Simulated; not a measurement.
# I: 5 runs along one coordinate

System: I (C2/m, 1 atom in the cell).
Method: Kohn-Sham DFT of a periodic cell, PBE, built-in PAW, no spin polarisation.

The 5 runs differ only in the geometry, by an even scaling of the cell at fixed fractional positions. The structure derives from a Materials Project entry.

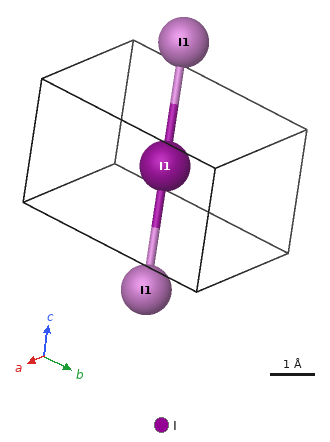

Figure 1. The structure of run 3 (ball-and-stick view of the cell of the calculation, seen slightly off an axis; neighbours outside the cell are drawn fainter; atoms are numbered from 1 in the order of the input).

## Input of run 3
```yaml
crystal:
  lattice:
    - [2.5213101828, -3.6817475095, 0.0]
    - [2.5213101828, 3.6817475095, 0.0]
    - [-1.6099961546, 0.0, 2.3651167932]
  atoms:
    - { symbol: I, position: [0.5, 0.5, 0.5] }
hamiltonian:
  xc: pbe
  pseudopotentials: { kind: paw }
kpoints:
  mp_grid: { grid: [7, 7, 11] }
scf:
  occupations: { method: fermi_dirac, width: 0.05 }
output:
  forces: true
  stress: true
  eigenvalues: true
```

Command:
```bash
dft run input.yaml --threads 2 --pin off --max-ram 5120MiB --backend cpu --events-out ev --progress --plain --runs-dir out
```

Lattice vectors (Å) and fractional positions of run 3:
```
   2.521310   -3.681748    0.000000
   2.521310    3.681748    0.000000
  -1.609996    0.000000    2.365117
I   0.500000  0.500000  0.500000
```

Run 2 differs from it as follows:
```diff
-    - [2.5213101828, -3.6817475095, 0.0]
-    - [2.5213101828, 3.6817475095, 0.0]
-    - [-1.6099961546, 0.0, 2.3651167932]
+    - [2.504040393, -3.6565292694, 0.0]
+    - [2.504040393, 3.6565292694, 0.0]
+    - [-1.5989684376, 0.0, 2.3489168547]
```

## Results, with one run withheld

| run | volume per atom (Å³) | free energy per atom, from the lowest run given (meV) | pressure (GPa) |
| --- | --- | --- | --- |
| 1 | 42.118 | 41.00 | 2.88 |
| 2 | 43.014 | ? | ? |
| 3 | 43.910 | 15.98 | 1.64 |
| 4 | 45.702 | 3.21 | 0.68 |
| 5 | 47.494 | 0.00 | −0.07 |

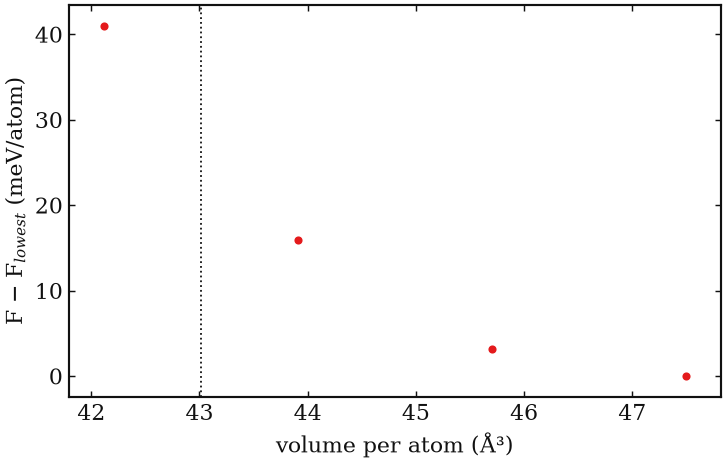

Figure 2. Free energy per atom of the runs given; the dotted line marks run 2.

Fit the runs given and predict run 2.

A quadratic polynomial in V^(−2/3) (the Birch–Murnaghan form), fitted to the 4 runs given, misses them by at most 0.09 meV per atom. With x = V^(−2/3) − 0.07936 Å⁻², it reads F = 8.7946 + 6285.5 x + 1.1152e+06 x² (meV per atom). At run 2 it gives 26.88 meV per atom, and the run itself gives 26.77. The slope of the fit gives a pressure −dF/dV of 2.22 GPa there, and the run prints 2.22 GPa. The fit has its minimum at 47.223 Å³ per atom, where V d²F/dV² gives 19.7 GPa. Cell shape and fractional positions are held, so this is the stiffness under even scaling; the relaxed bulk modulus wasn't computed and can be far lower in a crystal of layers, chains or molecules like this one.

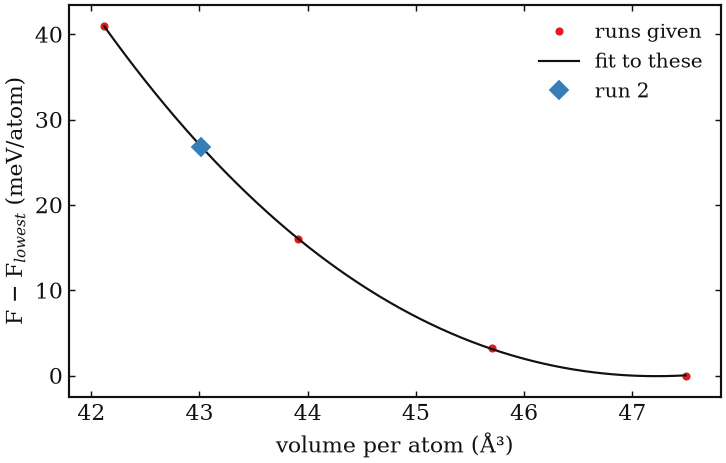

Figure 3. The fit and the withheld run.

## Output, shortened to warnings, some set-up lines, iterations and results (run 2)
```
Basis set: ecut = 420 eV, 835 PW (Γ), exchange–correlation on 60×60×40 points (8 copies of the dense FFT grid, shifted against one another)
Symmetry: 4 space group operations
k-points: 156 of 539
Initial density: superposition of atomic densities (neutral atoms: chi_scale 0, normalization atom), corrected by the library's trained network
[...]
SCF iter   1: F=—  HF=-7512.762188 eV  |F-HF|=—  |Δ(HF+E_count)|=         —  Δρ=4.23e-3  dr2=1.11e-2  ethr=1.77e-3  ⟨swp⟩=6.1  Hψ=13793  notcnv=0
SCF iter   2: F=—  HF=-7512.759362 eV  |F-HF|=—  |Δ(HF+E_count)|=   2.83e-3  Δρ=2.44e-3  dr2=4.24e-3  ethr=6.51e-5  ⟨swp⟩=1.8  Hψ=3541  notcnv=0
SCF iter   3: F=—  HF=-7512.757870 eV  |F-HF|=—  |Δ(HF+E_count)|=   1.49e-3  Δρ=4.85e-4  dr2=1.02e-4  ethr=2.49e-5  ⟨swp⟩=2.0  Hψ=3183  notcnv=0
SCF iter   4: F=—  HF=-7512.757831 eV  |F-HF|=—  |Δ(HF+E_count)|=   3.87e-5  Δρ=1.20e-4  dr2=8.26e-6  ethr=5.99e-7  ⟨swp⟩=2.0  Hψ=3311  notcnv=0
SCF iter   5: F=—  HF=-7512.757837 eV  |F-HF|=—  |Δ(HF+E_count)|=   6.30e-6  Δρ=5.18e-5  dr2=9.79e-7  ethr=4.86e-8  ⟨swp⟩=2.4  Hψ=2884  notcnv=0
SCF iter   6: F=-7512.757837 eV  HF=-7512.757837 eV  |F-HF|=7.61e-8  |Δ(HF+E_count)|=   4.48e-7  Δρ=1.63e-5  dr2=9.10e-8  ethr=5.88e-10  ⟨swp⟩=5.0  Hψ=10930  notcnv=0
SCF 1 converged in 6 iterations: F = -7512.757837 eV  dr2 = 9.10e-8
SCF converged after 6 iterations
Free energy (F): -7512.757837 eV
Harris-Foulkes:  -7512.757837 eV  (|F-HF|=7.61e-8)
Internal energy: -7512.753673 eV  (E = F + TS)
E sigma→0 (E₀):  -7512.755755 eV
Entropy (-TS):   -0.004164 eV (-4.164 meV/atom)
Fermi energy:    4.937525 eV
--- Per-component energies (eV) ---
  E_band       = -401.077900
  E_kinetic    = 188.784779
  E_local      = -2089.469266  (includes V_loc(G=0)·N_el)
  E_nonlocal   = -91.653602
  E_hartree    = 1066.911663
  E_xc         = -127.850134
  E_vxc        = -128.247395  (∫ρ·V_xc dr)
  E_paw        = -4814.996357  (= ΣΔE_a)
  E_vpaw       = -414.322084  (= ΣTr[D̂ρ^β])
  E_aug_tail   = -0.000010  (compensation charges beyond the density's cutoff)
  E_ewald      = -1644.480747
  E_smearing   = -0.004164  (= −TS)
  E_closure    = 0.000000  (closes the sum)
  Σ components = -7512.757837   (vs F -7512.757837, Δ=0.00e0)
--- Forces (eV/Å), atoms counted from 1 ---
  atom   1  I     -0.00000000     0.00000000     0.00000000
  max |Σ_I F_I| component: 6.31e-30 eV/Å
--- Stress (GPa, compression-positive) ---
        2.118480       0.000000      -1.912939
        0.000000       1.007307      -0.000000
       -1.912939      -0.000000       3.543037
  P = ⅓ Tr σ = 2.2229 GPa (22.229 kbar)
```

Notes: The cell holds an odd number of electrons but the run has no spin polarisation.

Timing: 5 timed runs behind this (PBE single point) took 2.3 to 2.8 s of wall time each (median 2.5 s), on 2 threads of Arm Neoverse V1. The hosts were shared with other jobs. The program was a development build.
